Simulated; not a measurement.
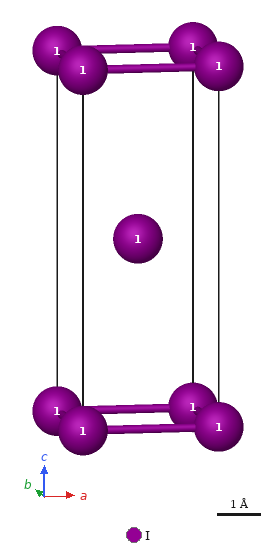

This is a symmetric starting cell of I. The picture is a ball-and-stick view of the conventional cell (2 times the calculation's cell), seen slightly off an axis. Lengths and directions refer to the drawn axes.

These are results of an electronic-structure code, DFT r2SCAN, scalar-relativistic, plane waves, PAW, not measurements. Set-up: plane-wave cutoff 500 eV; k-point mesh 18 × 18 × 18; occupations gaussian; smearing width 0.1 eV; no spin polarisation.

Now this is done to it. All lengths are scaled by −0.6 % (volume −1.9 %), the atoms keeping their fractional coordinates. No relaxation follows. The starting cell wasn't computed here and needn't be at equilibrium, so pressure and forces aren't due to the change alone.

What is the effect?

Answer. Near-neighbour distances before and after: I–I 3.235 → 3.214 Å. The space group stays I4/mmm (No. 139). The pressure is 0.2 GPa (not all of it need come from the change, since the unchanged cell can be under pressure at this level too). The principal stresses (compression positive) are −0.6 GPa along c and 0.5 GPa across it. All forces vanish by symmetry.

Limits of the set-up: an odd number of electrons was run without spin polarisation, which fails if the electron would localise.

Run time: the r2SCAN single point behind this took 36 s of wall time on one thread (processor not recorded). Command: `dft run input.yaml --threads 1 --pin off --max-ram 1331MiB --backend cpu --events-out ev --progress --plain --runs-dir out`. The program was a development build.
